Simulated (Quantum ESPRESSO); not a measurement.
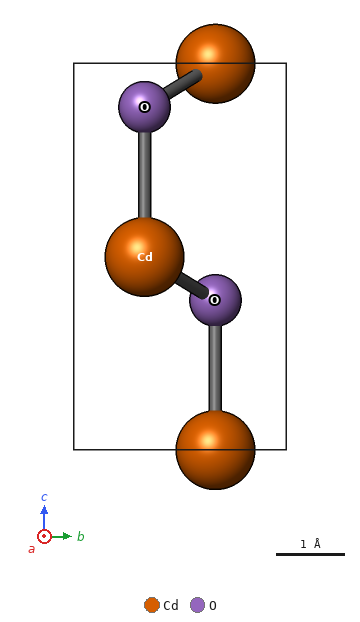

The input geometry (ball-and-stick view of the cell of the calculation, along the a axis).

Band-structure run, with input and output: CdO (part 1 of 3)

- system: CdO (4 atoms in the cell)
- method: Kohn-Sham DFT of a periodic cell, r2SCAN, SG15 PBE 1.2, no spin polarisation (Quantum ESPRESSO 7.5)

The structure derives from a Materials Project entry.

## Input file
```
&CONTROL
  calculation = 'scf'
  prefix = 'pwscf'
  outdir = './tmp'
  pseudo_dir = './pseudo'
  tprnfor = .true.
  tstress = .true.
  disk_io = 'low'
/
&SYSTEM
  ibrav = 0
  celldm(1) = 8
  nat = 4
  ntyp = 2
  ecutwfc = 88
  nbnd = 36
  input_dft = 'r2scan'
  occupations = 'smearing'
  smearing = 'fd'
  degauss = 0.00367493
  nosym = .true.
/
&ELECTRONS
  conv_thr = 1d-08
  electron_maxstep = 120
  mixing_beta = 0.5
/
ATOMIC_SPECIES
Cd   112.4140 Cd_ONCV_PBE-1.2.upf
O     15.9990 O_ONCV_PBE-1.2.upf
CELL_PARAMETERS alat
  0.8607453555308   0.0000000000000   0.0000000000000
 -0.4303726777772   0.7454273440874   0.0000000000000
  0.0000000000000   0.0000000000000   1.3531606218040
ATOMIC_POSITIONS crystal
Cd     0.3333333333    0.6666666667    0.9986615200
Cd     0.6666666667    0.3333333333    0.4986615200
O      0.3333333333    0.6666666667    0.3862384800
O      0.6666666667    0.3333333333    0.8862384800
K_POINTS automatic
6 6 4 0 0 0
```

## File bands.in
```
&CONTROL
  calculation = 'bands'
  prefix = 'pwscf'
  outdir = './tmp'
  pseudo_dir = './pseudo'
  disk_io = 'low'
  verbosity = 'high'
/
&SYSTEM
  ibrav = 0
  celldm(1) = 8
  nat = 4
  ntyp = 2
  ecutwfc = 88
  nbnd = 36
  input_dft = 'r2scan'
  occupations = 'smearing'
  smearing = 'fd'
  degauss = 0.00367493
  nosym = .true.
/
&ELECTRONS
  conv_thr = 1d-08
  electron_maxstep = 120
  mixing_beta = 0.5
  diago_full_acc = .true.
  startingwfc = 'random'
/
ATOMIC_SPECIES
Cd   112.4140 Cd_ONCV_PBE-1.2.upf
O     15.9990 O_ONCV_PBE-1.2.upf
CELL_PARAMETERS alat
  0.8607453555308   0.0000000000000   0.0000000000000
 -0.4303726777772   0.7454273440874   0.0000000000000
  0.0000000000000   0.0000000000000   1.3531606218040
ATOMIC_POSITIONS crystal
Cd     0.3333333333    0.6666666667    0.9986615200
Cd     0.6666666667    0.3333333333    0.4986615200
O      0.3333333333    0.6666666667    0.3862384800
O      0.6666666667    0.3333333333    0.8862384800
K_POINTS crystal
60
 0.0000000000  0.0000000000  0.0000000000 1
 0.0714285714  0.0000000000  0.0000000000 1
 0.1428571429  0.0000000000  0.0000000000 1
 0.2142857143  0.0000000000  0.0000000000 1
 0.2857142857  0.0000000000  0.0000000000 1
 0.3571428571  0.0000000000  0.0000000000 1
 0.4285714286  0.0000000000  0.0000000000 1
 0.5000000000  0.0000000000  0.0000000000 1
 0.4583333333  0.0833333333  0.0000000000 1
 0.4166666667  0.1666666667  0.0000000000 1
 0.3750000000  0.2500000000  0.0000000000 1
 0.3333333333  0.3333333333  0.0000000000 1
 0.2962962963  0.2962962963  0.0000000000 1
 0.2592592593  0.2592592593  0.0000000000 1
 0.2222222222  0.2222222222  0.0000000000 1
 0.1851851852  0.1851851852  0.0000000000 1
 0.1481481481  0.1481481481  0.0000000000 1
 0.1111111111  0.1111111111  0.0000000000 1
 0.0740740741  0.0740740741  0.0000000000 1
 0.0370370370  0.0370370370  0.0000000000 1
 0.0000000000  0.0000000000  0.0000000000 1
 0.0000000000  0.0000000000  0.1250000000 1
 0.0000000000  0.0000000000  0.2500000000 1
 0.0000000000  0.0000000000  0.3750000000 1
 0.0000000000  0.0000000000  0.5000000000 1
 0.0625000000  0.0000000000  0.5000000000 1
 0.1250000000  0.0000000000  0.5000000000 1
 0.1875000000  0.0000000000  0.5000000000 1
 0.2500000000  0.0000000000  0.5000000000 1
 0.3125000000  0.0000000000  0.5000000000 1
 0.3750000000  0.0000000000  0.5000000000 1
 0.4375000000  0.0000000000  0.5000000000 1
 0.5000000000  0.0000000000  0.5000000000 1
 0.4666666667  0.0666666667  0.5000000000 1
 0.4333333333  0.1333333333  0.5000000000 1
 0.4000000000  0.2000000000  0.5000000000 1
 0.3666666667  0.2666666667  0.5000000000 1
 0.3333333333  0.3333333333  0.5000000000 1
 0.3030303030  0.3030303030  0.5000000000 1
 0.2727272727  0.2727272727  0.5000000000 1
 0.2424242424  0.2424242424  0.5000000000 1
 0.2121212121  0.2121212121  0.5000000000 1
 0.1818181818  0.1818181818  0.5000000000 1
 0.1515151515  0.1515151515  0.5000000000 1
 0.1212121212  0.1212121212  0.5000000000 1
 0.0909090909  0.0909090909  0.5000000000 1
 0.0606060606  0.0606060606  0.5000000000 1
 0.0303030303  0.0303030303  0.5000000000 1
 0.0000000000  0.0000000000  0.5000000000 1
 0.5000000000  0.0000000000  0.5000000000 1
 0.5000000000  0.0000000000  0.3750000000 1
 0.5000000000  0.0000000000  0.2500000000 1
 0.5000000000  0.0000000000  0.1250000000 1
 0.5000000000  0.0000000000  0.0000000000 1
 0.3333333333  0.3333333333  0.0000000000 1
 0.3333333333  0.3333333333  0.1000000000 1
 0.3333333333  0.3333333333  0.2000000000 1
 0.3333333333  0.3333333333  0.3000000000 1
 0.3333333333  0.3333333333  0.4000000000 1
 0.3333333333  0.3333333333  0.5000000000 1
```

Run on 1 thread of Arm Neoverse V2, 24 GiB of memory available, shared host.

Command:
```bash
OMP_NUM_THREADS=1 pw.x -in pw.in > pw.out
OMP_NUM_THREADS=1 pw.x -in bands.in > bands.out
```

## What the program printed
```
This program is part of the open-source Quantum ESPRESSO suite
     for quantum simulation of materials; please cite
         "P. Giannozzi et al., J. Phys.:Condens. Matter 21 395502 (2009);
         "P. Giannozzi et al., J. Phys.:Condens. Matter 29 465901 (2017);
         "P. Giannozzi et al., J. Chem. Phys. 152 154105 (2020);
          URL
     in publications or presentations arising from this work. More details at

     IMPORTANT: XC functional enforced from input :
     Exchange-correlation= R2SCAN
                           (   0   0   0   0   0 497 498)
     Any further DFT definition will be discarded
     Please, verify this is what you really want

     G-vector sticks info
     --------------------
     sticks:   dense  smooth     PW     G-vecs:    dense   smooth      PW
     Sum        1159    1159    349                49691    49691    8303

     Using Slab Decomposition

     bravais-lattice index     =            0
     lattice parameter (alat)  =       8.0000  a.u.
     unit-cell volume          =     444.5282 (a.u.)^3
     number of atoms/cell      =            4
     number of atomic types    =            2
     number of electrons       =        52.00
     number of Kohn-Sham states=           36
     kinetic-energy cutoff     =      88.0000  Ry
     charge density cutoff     =     352.0000  Ry
     scf convergence threshold =      1.0E-08
     mixing beta               =       0.5000
     number of iterations used =            8  plain     mixing
     Exchange-correlation= R2SCAN
                           (   0   0   0   0   0 497 498)

     celldm(1)=   8.000000  celldm(2)=   0.000000  celldm(3)=   0.000000
     celldm(4)=   0.000000  celldm(5)=   0.000000  celldm(6)=   0.000000

     crystal axes: (cart. coord. in units of alat)
               a(1) = (   0.860745   0.000000   0.000000 )
               a(2) = (  -0.430373   0.745427   0.000000 )
               a(3) = (   0.000000   0.000000   1.353161 )

     reciprocal axes: (cart. coord. in units 2 pi/alat)
               b(1) = (  1.161784  0.670756 -0.000000 )
               b(2) = (  0.000000  1.341512  0.000000 )
               b(3) = (  0.000000 -0.000000  0.739011 )

     PseudoPot. # 1 for Cd read from file:
     Cd_ONCV_PBE-1.2.upf
     Pseudo is Norm-conserving, Zval = 20.0
     Generated using ONCVPSP code by D. R. Hamann
     Using radial grid of  602 points,  6 beta functions with:
                l(1) =   0
                l(2) =   0
                l(3) =   1
                l(4) =   1
                l(5) =   2
                l(6) =   2

     PseudoPot. # 2 for O  read from file:
     O_ONCV_PBE-1.2.upf
     Pseudo is Norm-conserving, Zval =  6.0
     Generated using ONCVPSP code by D. R. Hamann
     Using radial grid of  602 points,  4 beta functions with:
                l(1) =   0
                l(2) =   0
                l(3) =   1
                l(4) =   1

     atomic species   valence    mass     pseudopotential
     Cd               20.00   112.41400     Cd( 1.00)
     O                 6.00    15.99900     O ( 1.00)

     No symmetry found

   Cartesian axes

     site n.     atom                  positions (alat units)
         1        Cd     tau(   1) = (  -0.0000000   0.4969516   1.3513494  )
         2        Cd     tau(   2) = (   0.4303727   0.2484758   0.6747691  )
         3        O      tau(   3) = (  -0.0000000   0.4969516   0.5226427  )
         4        O      tau(   4) = (   0.4303727   0.2484758   1.1992230  )

     number of k points=    76  Fermi-Dirac smearing, width (Ry)=  0.0037
                       cart. coord. in units 2pi/alat
        k(    1) = (   0.0000000   0.0000000   0.0000000), wk =   0.0138889
        k(    2) = (   0.0000000   0.0000000   0.1847526), wk =   0.0277778
        k(    3) = (   0.0000000   0.0000000  -0.3695053), wk =   0.0138889
        k(    4) = (   0.0000000   0.2235854   0.0000000), wk =   0.0277778
        k(    5) = (   0.0000000   0.2235854   0.1847526), wk =   0.0277778
        k(    6) = (   0.0000000   0.2235854  -0.3695053), wk =   0.0277778
        k(    7) = (   0.0000000   0.2235854  -0.1847526), wk =   0.0277778
        k(    8) = (   0.0000000   0.4471708   0.0000000), wk =   0.0277778
        k(    9) = (   0.0000000   0.4471708   0.1847526), wk =   0.0277778
        k(   10) = (   0.0000000   0.4471708  -0.3695053), wk =   0.0277778
        k(   11) = (   0.0000000   0.4471708  -0.1847526), wk =   0.0277778
        k(   12) = (   0.0000000  -0.6707562   0.0000000), wk =   0.0138889
        k(   13) = (   0.0000000  -0.6707562   0.1847526), wk =   0.0277778
        k(   14) = (   0.0000000  -0.6707562  -0.3695053), wk =   0.0138889
        k(   15) = (   0.1936306   0.1117927   0.0000000), wk =   0.0277778
        k(   16) = (   0.1936306   0.1117927   0.1847526), wk =   0.0277778
        k(   17) = (   0.1936306   0.1117927  -0.3695053), wk =   0.0277778
        k(   18) = (   0.1936306   0.1117927  -0.1847526), wk =   0.0277778
        k(   19) = (   0.1936306   0.3353781   0.0000000), wk =   0.0277778
        k(   20) = (   0.1936306   0.3353781   0.1847526), wk =   0.0277778
        k(   21) = (   0.1936306   0.3353781  -0.3695053), wk =   0.0277778
        k(   22) = (   0.1936306   0.3353781  -0.1847526), wk =   0.0277778
        k(   23) = (   0.1936306   0.5589635   0.0000000), wk =   0.0277778
        k(   24) = (   0.1936306   0.5589635   0.1847526), wk =   0.0277778
        k(   25) = (   0.1936306   0.5589635  -0.3695053), wk =   0.0277778
        k(   26) = (   0.1936306   0.5589635  -0.1847526), wk =   0.0277778
        k(   27) = (   0.1936306  -0.5589635   0.0000000), wk =   0.0277778
        k(   28) = (   0.1936306  -0.5589635   0.1847526), wk =   0.0277778
        k(   29) = (   0.1936306  -0.5589635  -0.3695053), wk =   0.0277778
        k(   30) = (   0.1936306  -0.5589635  -0.1847526), wk =   0.0277778
        k(   31) = (   0.1936306  -0.3353781   0.0000000), wk =   0.0277778
        k(   32) = (   0.1936306  -0.3353781   0.1847526), wk =   0.0277778
        k(   33) = (   0.1936306  -0.3353781  -0.3695053), wk =   0.0277778
        k(   34) = (   0.1936306  -0.3353781  -0.1847526), wk =   0.0277778
        k(   35) = (   0.1936306  -0.1117927   0.0000000), wk =   0.0277778
        k(   36) = (   0.1936306  -0.1117927   0.1847526), wk =   0.0277778
        k(   37) = (   0.1936306  -0.1117927  -0.3695053), wk =   0.0277778
        k(   38) = (   0.1936306  -0.1117927  -0.1847526), wk =   0.0277778
        k(   39) = (   0.3872613   0.2235854   0.0000000), wk =   0.0277778
        k(   40) = (   0.3872613   0.2235854   0.1847526), wk =   0.0277778
        k(   41) = (   0.3872613   0.2235854  -0.3695053), wk =   0.0277778
        k(   42) = (   0.3872613   0.2235854  -0.1847526), wk =   0.0277778
        k(   43) = (   0.3872613   0.4471708   0.0000000), wk =   0.0277778
        k(   44) = (   0.3872613   0.4471708   0.1847526), wk =   0.0277778
        k(   45) = (   0.3872613   0.4471708  -0.3695053), wk =   0.0277778
        k(   46) = (   0.3872613   0.4471708  -0.1847526), wk =   0.0277778
        k(   47) = (   0.3872613   0.6707562   0.0000000), wk =   0.0277778
        k(   48) = (   0.3872613   0.6707562   0.1847526), wk =   0.0277778
        k(   49) = (   0.3872613   0.6707562  -0.3695053), wk =   0.0277778
        k(   50) = (   0.3872613   0.6707562  -0.1847526), wk =   0.0277778
        k(   51) = (   0.3872613  -0.4471708   0.0000000), wk =   0.0277778
        k(   52) = (   0.3872613  -0.4471708   0.1847526), wk =   0.0277778
        k(   53) = (   0.3872613  -0.4471708  -0.3695053), wk =   0.0277778
        k(   54) = (   0.3872613  -0.4471708  -0.1847526), wk =   0.0277778
        k(   55) = (   0.3872613  -0.2235854   0.0000000), wk =   0.0277778
        k(   56) = (   0.3872613  -0.2235854   0.1847526), wk =   0.0277778
        k(   57) = (   0.3872613  -0.2235854  -0.3695053), wk =   0.0277778
        k(   58) = (   0.3872613  -0.2235854  -0.1847526), wk =   0.0277778
        k(   59) = (   0.3872613   0.0000000   0.0000000), wk =   0.0277778
        k(   60) = (   0.3872613   0.0000000   0.1847526), wk =   0.0277778
        k(   61) = (   0.3872613   0.0000000  -0.3695053), wk =   0.0277778
        k(   62) = (   0.3872613   0.0000000  -0.1847526), wk =   0.0277778
        k(   63) = (  -0.5808919  -0.3353781   0.0000000), wk =   0.0138889
        k(   64) = (  -0.5808919  -0.3353781   0.1847526), wk =   0.0277778
        k(   65) = (  -0.5808919  -0.3353781  -0.3695053), wk =   0.0138889
        k(   66) = (  -0.5808919  -0.1117927   0.0000000), wk =   0.0277778
        k(   67) = (  -0.5808919  -0.1117927   0.1847526), wk =   0.0277778
        k(   68) = (  -0.5808919  -0.1117927  -0.3695053), wk =   0.0277778
        k(   69) = (  -0.5808919  -0.1117927  -0.1847526), wk =   0.0277778
        k(   70) = (  -0.5808919   0.1117927   0.0000000), wk =   0.0277778
        k(   71) = (  -0.5808919   0.1117927   0.1847526), wk =   0.0277778
        k(   72) = (  -0.5808919   0.1117927  -0.3695053), wk =   0.0277778
        k(   73) = (  -0.5808919   0.1117927  -0.1847526), wk =   0.0277778
        k(   74) = (  -0.5808919  -1.0061343   0.0000000), wk =   0.0138889
        k(   75) = (  -0.5808919  -1.0061343   0.1847526), wk =   0.0277778
        k(   76) = (  -0.5808919  -1.0061343  -0.3695053), wk =   0.0138889

     Dense  grid:    49691 G-vectors     FFT dimensions: (  45,  45,  72)

     WARNING: libxc functional with ID  497 depends
      on external parameters: check the user_guide of
      QE if you need to modify them or to check their
      default values.

     WARNING: libxc functional with ID  498 depends
      on external parameters: check the user_guide of
      QE if you need to modify them or to check their
      default values.

     Initial potential from superposition of free atoms

     starting charge      51.9292, renormalised to      52.0000
     Starting wfcs are random

     Self-consistent Calculation

     iteration #  1     ecut=    88.00 Ry     beta= 0.50
     Davidson diagonalization with overlap
     ethr =  1.00E-02,  avg # of iterations =  9.1

     total energy              =    -685.22506971 Ry
     estimated scf accuracy    <      61.36653011 Ry

     iteration #  2     ecut=    88.00 Ry     beta= 0.50
     Davidson diagonalization with overlap
     ethr =  1.00E-02,  avg # of iterations =  1.1

     total energy              =    -685.44816319 Ry
     estimated scf accuracy    <       9.46063548 Ry

     iteration #  3     ecut=    88.00 Ry     beta= 0.50
     Davidson diagonalization with overlap
     ethr =  1.00E-02,  avg # of iterations =  1.0

     total energy              =    -685.57405485 Ry
     estimated scf accuracy    <       5.42443682 Ry

     iteration #  4     ecut=    88.00 Ry     beta= 0.50
     Davidson diagonalization with overlap
     ethr =  1.00E-02,  avg # of iterations =  1.0

     total energy              =    -685.64621829 Ry
     estimated scf accuracy    <       0.02063507 Ry

     iteration #  5     ecut=    88.00 Ry     beta= 0.50
     Davidson diagonalization with overlap
     ethr =  3.97E-05,  avg # of iterations =  2.9

     total energy              =    -685.64706183 Ry
     estimated scf accuracy    <       0.00043515 Ry

     iteration #  6     ecut=    88.00 Ry     beta= 0.50
     Davidson diagonalization with overlap
     ethr =  8.37E-07,  avg # of iterations =  4.1

     total energy              =    -685.64709569 Ry
     estimated scf accuracy    <       0.00026402 Ry

     iteration #  7     ecut=    88.00 Ry     beta= 0.50
     Davidson diagonalization with overlap
     ethr =  5.08E-07,  avg # of iterations =  1.0

     total energy              =    -685.64709935 Ry
     estimated scf accuracy    <       0.00000754 Ry

     iteration #  8     ecut=    88.00 Ry     beta= 0.50
     Davidson diagonalization with overlap
     ethr =  1.45E-08,  avg # of iterations =  1.0

     total energy              =    -685.64709953 Ry
     estimated scf accuracy    <       0.00000165 Ry

     iteration #  9     ecut=    88.00 Ry     beta= 0.50
     Davidson diagonalization with overlap
     ethr =  3.18E-09,  avg # of iterations =  1.0

     total energy              =    -685.64709958 Ry
     estimated scf accuracy    <       0.00000013 Ry

     iteration # 10     ecut=    88.00 Ry     beta= 0.50
     Davidson diagonalization with overlap
     ethr =  2.46E-10,  avg # of iterations =  1.0

     total energy              =    -685.64709958 Ry
     estimated scf accuracy    <       0.00000002 Ry

     iteration # 11     ecut=    88.00 Ry     beta= 0.50
     Davidson diagonalization with overlap
     ethr =  3.72E-11,  avg # of iterations =  1.0

     End of self-consistent calculation

          k = 0.0000 0.0000 0.0000 (  6147 PWs)   bands (ev):
```

Timing: the r2SCAN band structure behind this (4 atoms in its input) took 22 min of wall time on one thread of Arm Neoverse V2. The machine was shared with other jobs, which can slow a run.
